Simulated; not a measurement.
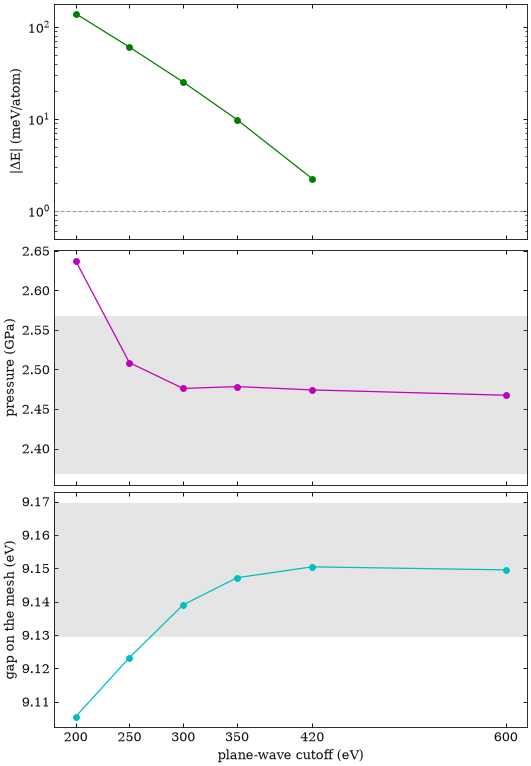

Scan of the plane-wave cutoff (density cutoff scaled with it).
The run: H (P1, 4 atoms in the cell), by DFT PBE, scalar-relativistic, plane waves, PAW; 6×6×6 k-mesh, Gaussian smearing of 0.02 eV.
ΔE is the free energy less its value at the largest setting, 600 eV.
Dashed lines or grey bands mark the tolerance: 1 meV/atom, 0.1 GPa and 0.02 eV.
The pressure holds the program's Pulay correction for the finite basis; without it, low cutoffs would be much further off.
The atoms sit off their equilibrium sites.

Q: From which setting is the free energy converged to 1 meV/atom?

A: The free energy at the last setting but one, 420 eV, is still more than 1 meV/atom from the largest setting's value, so the scan doesn't show it converged. It is off by 140 meV/atom at 200 eV, 25 meV/atom at 300 eV and 2.2 meV/atom at 420 eV (always above it). The smaller bases give higher energies, which fall towards the limit as the basis grows.

Q: How does the pressure behave (tolerance 0.1 GPa)?

A: The pressure is within 0.1 GPa of the largest setting's value from 250 eV on. It is 2.64 GPa at 200 eV and 2.47 GPa at 600 eV.

Q: How does the gap on the mesh behave (tolerance 0.02 eV)?

A: The gap on the mesh is within 0.02 eV of the largest setting's value from 300 eV on. It is 9.11 eV at 200 eV, 9.12 eV at 250 eV and 9.15 eV at 600 eV.

Cost: 6 timed runs behind this (PBE single point; inputs of 4 atoms) needed 0.27 to 0.74 s of wall time each (median 0.45 s), on 2 threads (processor not recorded). The program was a development build.
